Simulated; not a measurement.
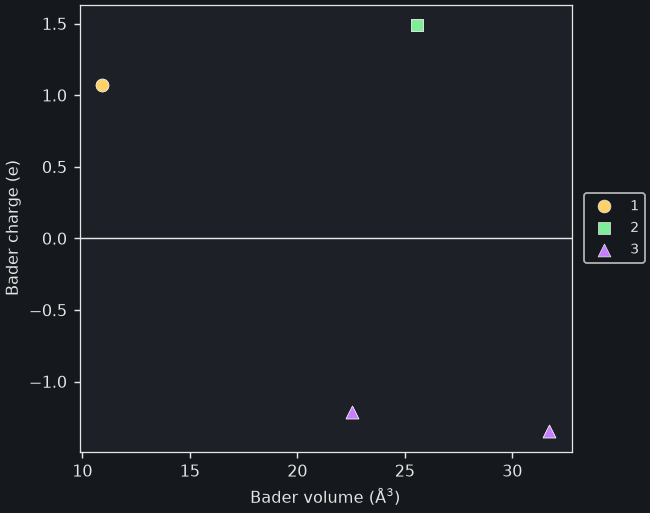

Bader charges of the atoms (positive: electrons lost), against the volumes of their basins.

The material is BaCoS$_{2}$, space group Cmme, 8 atoms in the cell.

DFT with r2SCAN, PAW plane waves, Ueff = 6.97 eV on Co d, spin-polarised, 5×5×3 k mesh, 500 eV cutoff.

Q: Which number is which element?

A: 1 is Co; 2 is Ba; 3 is S. The Bader charges are Ba +1.49 e, Co +1.07 e and S from −1.35 to −1.22 e.

The cell is at 7 GPa in this functional.

Cost: the run behind this (8 atoms in its input) took 87 s of wall time on one thread (processor not recorded). The program was a development build.
